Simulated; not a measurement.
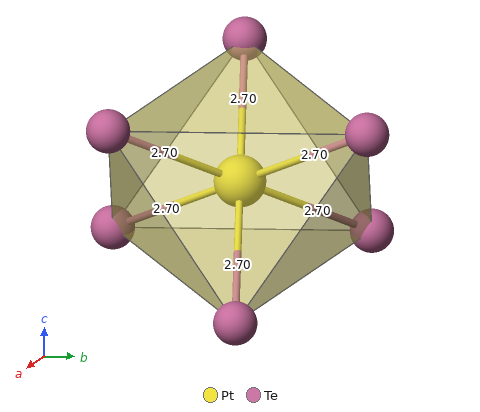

Coordination of Pt in Te₂Pt (P-3m1); bond lengths in Å. Shape measures S are computed against regular polyhedra or, for capped shapes, the nearer of the equal-edge and equal-bond forms. Origin: a calculation's input that goes back to an entry of the Crystallography Open Database (an earlier step may have relaxed or displaced it).

Name the coordination polyhedron and say how regular it is.

Answer. PtTe6: a slightly distorted octahedron (coordination number 6, S = 0.74; next best trigonal prism, S = 16.5).

Does the central atom sit at the centroid of its ligands?

Answer. Yes, to within 0.01 Å; the site symmetry is -3m.

The PBEsol single point behind this (3 atoms in its input) took 1.6 s of wall time on 4 threads (processor not recorded). The program was a development build.
